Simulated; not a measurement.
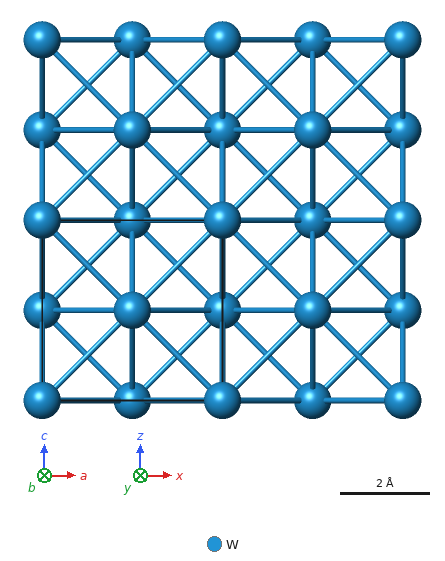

Energy scan for solid W (Fm-3m), in which the cell is strained equally along x and y and separately along z, with the atoms kept at their fractional coordinates. x, y and z are the Cartesian axes of the input. The picture shows the reference cell. A ball-and-stick model of the conventional cell (4 times the calculation's cell), repeated 2 × 2 × 2 with one cell outlined, seen along the b axis. Lengths and directions refer to the drawn axes.

Method: DFT r2SCAN, scalar-relativistic, plane waves, PAW. Settings: plane-wave cutoff 500 eV; k-point mesh 20 × 20 × 20; occupations gaussian; smearing width 0.15 eV; no spin polarisation. Energies (free energies at the smearing named) are counted from the cell as listed in its source, which wasn't relaxed.

```
CELL_PARAMETERS angstrom
0.00000 2.03000 2.03000
2.03000 0.00000 2.03000
2.03000 2.03000 0.00000
ATOMIC_POSITIONS crystal
W 0.00000 0.00000 0.00000
```

Predict the energy profile on a grid with rows −0.030, −0.015, 0.000, 0.015, 0.030 and columns −0.030, −0.015, 0.000, 0.015, 0.030 (strain along x and y; strain along z).

Answer. Rows: strain along x and y; columns: strain along z; values in meV/atom.

|  | −0.030 | −0.015 | 0.000 | 0.015 | 0.030 |
| --- | --- | --- | --- | --- | --- |
| −0.030 | 40.5 | 12.0 | −14.4 | −37.0 | −54.6 |
| −0.015 | −5.7 | −11.9 | −18.2 | −23.3 | −25.3 |
| 0.000 | −29.3 | −14.4 | 0.0 | 13.5 | 27.4 |
| 0.015 | −31.1 | 2.5 | 36.2 | 68.6 | 99.4 |
| 0.030 | −11.6 | 38.2 | 88.8 | 138.6 | 186.5 |

In pairs of (strain along x and y; strain along z): the lowest computed point lies at (−0.030, 0.030) (−54.6 meV/atom), the highest at (0.030, 0.030) (186.5 meV/atom). It lies on the edge of the grid, so the true minimum may be outside the range scanned. The pressure runs from −28.2 GPa at (0.030, 0.030) to 19.8 GPa at (−0.030, −0.030).

As a map, interpolated between the computed points (dots):

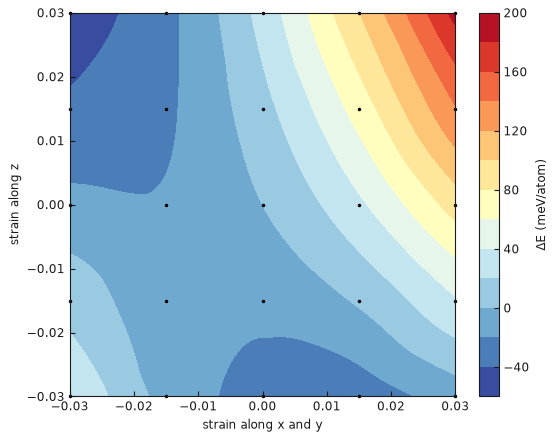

Cost: 23 of the runs behind this (r2SCAN single point) needed 2.8 to 8.2 s of wall time each (median 6.4 s), on one thread of AMD EPYC (Zen 3) or Intel Xeon 6975P-C (Granite Rapids). Launch command: `dft run input.yaml --threads 1 --pin off --max-ram 2560MiB --backend cpu --events-out ev --progress --plain --runs-dir out`. The hosts were shared, so the times are rough. The program was a development build.
